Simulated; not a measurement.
## Geometry relaxation, with input and output: Ta (part 1 of 2)

- system: Ta (slab, 6 atoms in the cell)
- method: DFT PBEsol, scalar-relativistic, plane waves, PAW, no spin polarisation

The structure derives from an entry of the Crystallography Open Database. The input holds or restrains some coordinates. It belongs to a series of runs on one base structure; here: clean slab, lower half held. Figures and captions count atoms from 1; the log counts them from 0 in places.

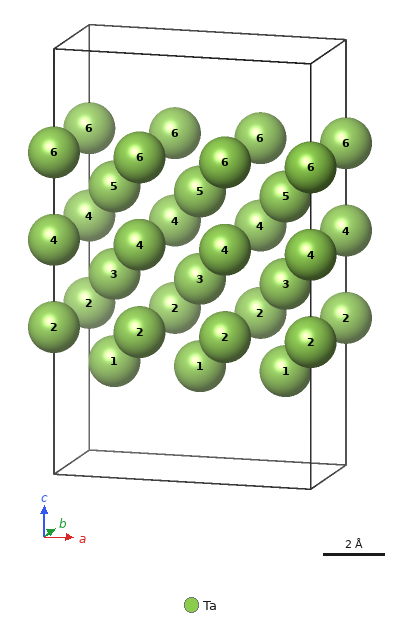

*The structure as given in the input (spheres-only view of the 3 × 1 repeat of the cell, with the vacuum cut short, seen slightly off an axis; atoms are numbered from 1 in the order of the input). An atom can appear more than once, as a periodic image.*

The input:
```yaml
crystal:
  lattice:
    - [2.9525883348, 0.0, 0.0]
    - [0.0, 4.1755904672, 0.0]
    - [0.0, 0.0, 24.3814708371]
  atoms:
    - { symbol: Ta, position: [0.5, 0.5, 0.3486253991] }
    - { symbol: Ta, position: [0.0, 0.0, 0.4091752394] }
    - { symbol: Ta, position: [0.5, 0.5, 0.4697250798] }
    - { symbol: Ta, position: [0.0, 0.0, 0.5302749202] }
    - { symbol: Ta, position: [0.5, 0.5, 0.5908247606] }
    - { symbol: Ta, position: [0.0, 0.0, 0.6513746009] }
basis:
  ecutwfc: 420
kpoints:
  mp_grid: { grid: [10, 7, 1] }
hamiltonian:
  xc: pbesol
scf:
  occupations: { method: gaussian, width: 0.1 }
output:
  forces: true
  eigenvalues: true
relax:
  adjacent_minimum: "off"
  f_tol: 0.03
  max_steps: 70
  constraints: [{ sites: [0, 1, 2] }]
efield:
  axis: 3
  dipole_correction: true
  ramp_width: 0.04
```

Hardware: 2 threads of Intel Xeon (Granite Rapids), 32 GiB of memory available, shared host.

Run as:
```bash
dft run input.yaml --threads 2 --pin off --max-ram 5120MiB --backend cpu --events-out ev --progress --plain --runs-dir out
```

The program's output:
```
Engine: dft, x86_64-unknown-linux-gnu
Pseudopotentials: kind: paw
Pseudopotential: Ta, paw, valence charge 13, recommended cutoff 420 eV (normal), Ta.paw
Functional definition: PBEsol
  exchange = pbesol_x
  correlation = pbesol_c
Crystal: 6 atoms, lattice volume = 300.594 Å³
Basis set: ecut = 420 eV, 5837 PW (Γ), exchange–correlation on 40×60×360 points (8 copies of the dense FFT grid, shifted against one another)
Bands: 47, of which v1, the nominal top of the filled ones, is band 39 counted from 1 (38 counted from 0)
Symmetry: 4 space group operations
k-points: 24 of 70
Non-local potential: Ta, projectors of the file, l = 0: 3, l = 1: 2, l = 2: 2, l = 3: 1
PAW form: soft (Blöchl's): semilocal exchange-correlation on the pseudo side does not see the compensation charge
PAW frozen core: Ta, regenerated for the run's functional, and the local potential with it (the file was generated under x = pbe(κ = 0.804, μ = 0.2195149727645171), c = pbe(β = 0.06672455060314922))
PAW one-centre angular grid: Ta, 590 points (default); XC on 64 Gauss nodes
Initial density: superposition of atomic densities (neutral atoms: chi_scale 0, normalization atom), corrected by the library's trained network
Initial wavefunctions: pseudopotential atomic-orbital guess
Functional: x = pbesol(κ = 0.804, μ = 0.12345679012345678), c = pbesol(β = 0.046)
SCF iter   1: F=—  HF=-58832.937971 eV  |F-HF|=—  |Δ(HF+E_count)|=         —  Δρ=4.57e-3  dr2=2.06e-1  ethr=1.77e-3  p=0.000 e·Å  D=6.11e-14 V/Å  ΔV_dip=-0.00 eV  dr2_dipole=1.43e-8  V_vac-E_F(+/−)=4.21/4.21 eV  ⟨swp⟩=9.3  Hψ=5424  notcnv=0
efield: sawtooth ramp at fractional position 0.9800 (placed from the atoms, in the widest stretch of the axis that holds none; the zero of the levels goes with the place), width 0.0400; the density the first Hamiltonian is built on has a dipole p = 0.000 e·Å; the dipole correction subtracts the counter field D = 6.11e-14 V/Å, which shifts the + side's vacuum level by -0.00 eV against the − side's; the planar-averaged density in the ramp window peaks in size at 4.7e-5 e/Å³
preconditioner: auto → LDOS  [metal: Δε(μ)=0.016 eV  Ē_g=3.306 eV  σ=0.100 eV  W_gap=0.09  n_scr=48 (ndim 8)  ℏωp=11.7 eV  f_vac=0.540  D(μ)=7.03/eV (n_scr^D=36)  β→1.0]
SCF iter   2: F=—  HF=-58832.919332 eV  |F-HF|=—  |Δ(HF+E_count)|=   1.86e-2  Δρ=1.50e-3  dr2=1.72e-2  ethr=2.64e-4  p=-0.000 e·Å  D=-4.89e-5 V/Å  ΔV_dip=0.00 eV  dr2_dipole=8.97e-8  V_vac-E_F(+/−)=3.95/3.94 eV  ⟨swp⟩=2.2  Hψ=1596  notcnv=0  defer=13
SCF iter   3: F=—  HF=-58832.920492 eV  |F-HF|=—  |Δ(HF+E_count)|=   1.16e-3  Δρ=5.11e-4  dr2=5.94e-3  ethr=2.20e-5  p=-0.000 e·Å  D=-2.83e-5 V/Å  ΔV_dip=0.00 eV  dr2_dipole=1.61e-7  V_vac-E_F(+/−)=3.95/3.95 eV  ⟨swp⟩=2.0  Hψ=1637  notcnv=0  defer=13
SCF iter   4: F=—  HF=-58832.920153 eV  |F-HF|=—  |Δ(HF+E_count)|=   3.39e-4  Δρ=2.19e-4  dr2=5.14e-4  ethr=7.61e-6  p=-0.000 e·Å  D=-1.68e-5 V/Å  ΔV_dip=0.00 eV  dr2_dipole=8.44e-8  V_vac-E_F(+/−)=3.90/3.90 eV  ⟨swp⟩=2.0  Hψ=1225  notcnv=0  defer=11
SCF iter   5: F=—  HF=-58832.920130 eV  |F-HF|=—  |Δ(HF+E_count)|=   2.34e-5  Δρ=6.34e-5  dr2=4.59e-5  ethr=6.59e-7  p=-0.000 e·Å  D=-6.55e-6 V/Å  ΔV_dip=0.00 eV  dr2_dipole=2.51e-10  V_vac-E_F(+/−)=3.88/3.88 eV  ⟨swp⟩=2.0  Hψ=1426  notcnv=0  defer=11
SCF iter   6: F=-58832.920133 eV  HF=-58832.920135 eV  |F-HF|=1.72e-6  |Δ(HF+E_count)|=   5.08e-6  Δρ=1.99e-5  dr2=3.76e-6  ethr=2.88e-8  p=-0.000 e·Å  D=-3.85e-6 V/Å  ΔV_dip=0.00 eV  dr2_dipole=9.53e-11  V_vac-E_F(+/−)=3.87/3.87 eV  ⟨swp⟩=14.2  Hψ=5458  notcnv=0
SCF 1 converged in 6 iterations: F = -58832.920133 eV  dr2 = 3.76e-6
  greatest PAW one-centre occupation: 1.000 electrons in one spin orbital (limit 2), on the Ta atom at site 2 (counted from 0), in its partial waves of l = 0
relax step   1: F+E_penalty+E_count = -58832.92013297 eV  Δ(F+E_penalty+E_count) = +0.000e0 eV  max|allowed force component| = 1.674e0 eV/Å  Δτ_max = 0.0000 Å  (6 SCF iters, dr2 threshold 2.25e-5 eV, accepted)
Initial density: handed on by an earlier stage of this run
Initial wavefunctions: those handed on with the density
SCF iter   1: F=—  HF=-58833.176942 eV  |F-HF|=—  |Δ(HF+E_count)|=         —  Δρ=1.00e-2  dr2=2.97e0  ethr=3.10e-3  p=-0.000 e·Å  D=-1.81e-6 V/Å  ΔV_dip=0.00 eV  dr2_dipole=9.09e-1  V_vac-E_F(+/−)=3.92/3.92 eV  ⟨swp⟩=6.1  Hψ=2930  notcnv=1  defer=22
efield: sawtooth ramp at fractional position 0.9800 (handed on by an earlier solve), width 0.0400; the density the first Hamiltonian is built on has a dipole p = -0.000 e·Å; the dipole correction subtracts the counter field D = -1.81e-6 V/Å, which shifts the + side's vacuum level by +0.00 eV against the − side's; the planar-averaged density in the ramp window peaks in size at 6.5e-6 e/Å³
preconditioner: auto → LDOS  [metal: Δε(μ)=0.002 eV  Ē_g=3.352 eV  σ=0.100 eV  W_gap=0.01  n_scr=48 (ndim 8)  ℏωp=11.7 eV  f_vac=0.548  D(μ)=9.67/eV (n_scr^D=66)  β→1.0]
SCF iter   2: F=—  HF=-58833.084221 eV  |F-HF|=—  |Δ(HF+E_count)|=   9.27e-2  Δρ=3.55e-3  dr2=2.86e-1  ethr=3.10e-3  p=-0.005 e·Å  D=-2.93e-3 V/Å  ΔV_dip=0.07 eV  dr2_dipole=9.38e-2  V_vac-E_F(+/−)=3.92/3.85 eV  ⟨swp⟩=1.8  Hψ=1388  notcnv=0  defer=27
SCF iter   3: F=—  HF=-58833.076200 eV  |F-HF|=—  |Δ(HF+E_count)|=   8.02e-3  Δρ=2.20e-3  dr2=3.88e-2  ethr=3.66e-4  p=-0.013 e·Å  D=-8.13e-3 V/Å  ΔV_dip=0.20 eV  dr2_dipole=5.17e-6  V_vac-E_F(+/−)=4.06/3.86 eV  ⟨swp⟩=2.2  Hψ=1841  notcnv=0  defer=33
SCF iter   4: F=—  HF=-58833.068259 eV  |F-HF|=—  |Δ(HF+E_count)|=   7.94e-3  Δρ=3.66e-4  dr2=1.07e-3  ethr=4.98e-5  p=-0.010 e·Å  D=-6.14e-3 V/Å  ΔV_dip=0.15 eV  dr2_dipole=4.62e-6  V_vac-E_F(+/−)=4.00/3.85 eV  ⟨swp⟩=2.4  Hψ=1843  notcnv=0  defer=32
SCF iter   5: F=-58833.068143 eV  HF=-58833.068167 eV  |F-HF|=2.40e-5  |Δ(HF+E_count)|=   9.17e-5  Δρ=9.93e-5  dr2=4.79e-5  ethr=1.28e-7  p=-0.010 e·Å  D=-5.92e-3 V/Å  ΔV_dip=0.14 eV  dr2_dipole=7.00e-6  V_vac-E_F(+/−)=4.00/3.86 eV  ⟨swp⟩=14.3  Hψ=6999  notcnv=0
SCF 2 converged in 5 iterations: F = -58833.068143 eV  dr2 = 4.79e-5
  greatest PAW one-centre occupation: 1.000 electrons in one spin orbital (limit 2), on the Ta atom at site 5 (counted from 0), in its partial waves of l = 0
relax step   2: F+E_penalty+E_count = -58833.06814324 eV  Δ(F+E_penalty+E_count) = -1.480e-1 eV  max|allowed force component| = 6.824e-1 eV/Å  Δτ_max = 0.1950 Å  (5 SCF iters, dr2 threshold 1.00e-4 eV, accepted)
iter 1 solved again at ethr=1.52e-3 eV; its pass at ethr=3.10e-3 eV (dr2=1.18e0 eV) is discarded
SCF iter   1: F=—  HF=-58833.139616 eV  |F-HF|=—  |Δ(HF+E_count)|=         —  Δρ=5.10e-3  dr2=1.07e0  ethr=1.52e-3  p=-0.010 e·Å  D=-5.92e-3 V/Å  ΔV_dip=0.14 eV  dr2_dipole=2.94e-1  V_vac-E_F(+/−)=4.00/3.86 eV  ⟨swp⟩=1.0  Hψ=3497  notcnv=0  defer=36
efield: sawtooth ramp at fractional position 0.9800 (handed on by an earlier solve), width 0.0400; the density the first Hamiltonian is built on has a dipole p = -0.010 e·Å; the dipole correction subtracts the counter field D = -5.92e-3 V/Å, which shifts the + side's vacuum level by +0.14 eV against the − side's; the planar-averaged density in the ramp window peaks in size at 1.0e-5 e/Å³
preconditioner: auto → LDOS  [metal: Δε(μ)=0.021 eV  Ē_g=3.367 eV  σ=0.100 eV  W_gap=0.12  n_scr=48 (ndim 8)  ℏωp=11.7 eV  f_vac=0.549  D(μ)=9.58/eV (n_scr^D=66)  β→1.0]
SCF iter   2: F=—  HF=-58833.108343 eV  |F-HF|=—  |Δ(HF+E_count)|=   3.13e-2  Δρ=1.71e-3  dr2=2.15e-2  ethr=1.37e-3  p=-0.000 e·Å  D=-3.43e-5 V/Å  ΔV_dip=0.00 eV  dr2_dipole=2.64e-4  V_vac-E_F(+/−)=3.88/3.87 eV  ⟨swp⟩=1.3  Hψ=1110  notcnv=0  defer=36
SCF iter   3: F=—  HF=-58833.106355 eV  |F-HF|=—  |Δ(HF+E_count)|=   1.99e-3  Δρ=8.55e-4  dr2=1.43e-2  ethr=2.76e-5  p=-0.004 e·Å  D=-2.45e-3 V/Å  ΔV_dip=0.06 eV  dr2_dipole=2.13e-3  V_vac-E_F(+/−)=3.93/3.87 eV  ⟨swp⟩=3.0  Hψ=1970  notcnv=0  defer=36
SCF iter   4: F=—  HF=-58833.105324 eV  |F-HF|=—  |Δ(HF+E_count)|=   1.03e-3  Δρ=1.57e-4  dr2=1.80e-4  ethr=1.83e-5  p=-0.003 e·Å  D=-1.88e-3 V/Å  ΔV_dip=0.05 eV  dr2_dipole=7.83e-5  V_vac-E_F(+/−)=3.92/3.87 eV  ⟨swp⟩=2.1  Hψ=1465  notcnv=0  defer=36
SCF iter   5: F=-58833.105350 eV  HF=-58833.105356 eV  |F-HF|=5.69e-6  |Δ(HF+E_count)|=   3.22e-5  Δρ=5.46e-5  dr2=1.58e-5  ethr=3.73e-8  p=-0.004 e·Å  D=-2.39e-3 V/Å  ΔV_dip=0.06 eV  dr2_dipole=2.68e-6  V_vac-E_F(+/−)=3.93/3.87 eV  ⟨swp⟩=13.6  Hψ=6792  notcnv=0
SCF 3 converged in 5 iterations: F = -58833.105350 eV  dr2 = 1.58e-5
relax step   3: F+E_penalty+E_count = -58833.10535015 eV  Δ(F+E_penalty+E_count) = -3.721e-2 eV  max|allowed force component| = 6.250e-2 eV/Å  Δτ_max = 0.1007 Å  (5 SCF iters, dr2 threshold 2.91e-5 eV, accepted)
SCF iter   1: F=—  HF=-58833.105446 eV  |F-HF|=—  |Δ(HF+E_count)|=         —  Δρ=3.35e-4  dr2=2.10e-3  ethr=8.35e-5  p=-0.004 e·Å  D=-2.39e-3 V/Å  ΔV_dip=0.06 eV  dr2_dipole=7.70e-4  V_vac-E_F(+/−)=3.93/3.87 eV  ⟨swp⟩=1.2  Hψ=1520  notcnv=0
efield: sawtooth ramp at fractional position 0.9800 (handed on by an earlier solve), width 0.0400; the density the first Hamiltonian is built on has a dipole p = -0.004 e·Å; the dipole correction subtracts the counter field D = -2.39e-3 V/Å, which shifts the + side's vacuum level by +0.06 eV against the − side's; the planar-averaged density in the ramp window peaks in size at 9.7e-6 e/Å³
preconditioner: auto → LDOS  [metal: Δε(μ)=0.019 eV  Ē_g=3.350 eV  σ=0.100 eV  W_gap=0.11  n_scr=48 (ndim 8)  ℏωp=11.7 eV  f_vac=0.548  D(μ)=9.36/eV (n_scr^D=66)  β→1.0]
SCF iter   2: F=—  HF=-58833.105429 eV  |F-HF|=—  |Δ(HF+E_count)|=   1.75e-5  Δρ=1.19e-4  dr2=9.87e-5  ethr=2.69e-6  p=-0.004 e·Å  D=-2.42e-3 V/Å  ΔV_dip=0.06 eV  dr2_dipole=4.91e-6  V_vac-E_F(+/−)=3.93/3.87 eV  ⟨swp⟩=2.0  Hψ=1472  notcnv=0
SCF iter   3: F=—  HF=-58833.105702 eV  |F-HF|=—  |Δ(HF+E_count)|=   2.73e-4  Δρ=6.77e-5  dr2=4.40e-5  ethr=1.27e-7  p=-0.004 e·Å  D=-2.42e-3 V/Å  ΔV_dip=0.06 eV  dr2_dipole=1.64e-7  V_vac-E_F(+/−)=3.93/3.87 eV  ⟨swp⟩=3.0  Hψ=2053  notcnv=0
SCF iter   4: F=—  HF=-58833.105695 eV  |F-HF|=—  |Δ(HF+E_count)|=   6.66e-6  Δρ=1.22e-5  dr2=1.48e-6  ethr=5.64e-8  p=-0.004 e·Å  D=-2.48e-3 V/Å  ΔV_dip=0.06 eV  dr2_dipole=1.42e-7  V_vac-E_F(+/−)=3.93/3.87 eV  ⟨swp⟩=2.0  Hψ=1834  notcnv=0
SCF iter   5: F=-58833.105696 eV  HF=-58833.105696 eV  |F-HF|=2.26e-8  |Δ(HF+E_count)|=   2.79e-7  Δρ=3.06e-6  dr2=6.80e-8  ethr=1.28e-10  p=-0.004 e·Å  D=-2.52e-3 V/Å  ΔV_dip=0.06 eV  dr2_dipole=2.57e-8  V_vac-E_F(+/−)=3.93/3.87 eV  ⟨swp⟩=11.2  Hψ=5977  notcnv=0
SCF 4 converged in 5 iterations: F = -58833.105696 eV  dr2 = 6.80e-8
relax step   4: F+E_penalty+E_count = -58833.10569550 eV  Δ(F+E_penalty+E_count) = -3.453e-4 eV  max|allowed force component| = 9.613e-3 eV/Å  Δτ_max = 0.0064 Å  (5 SCF iters, accepted)
```

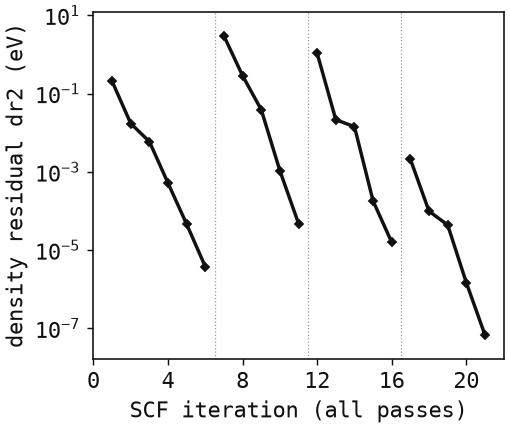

*Convergence of the self-consistent field: density residual dr2 against the SCF iteration. The dotted lines part the SCF passes of the relaxation: geometry steps, rejected trials and re-solves on a re-selected basis.*

The passes take 6, 5, 5 and 5 iterations.
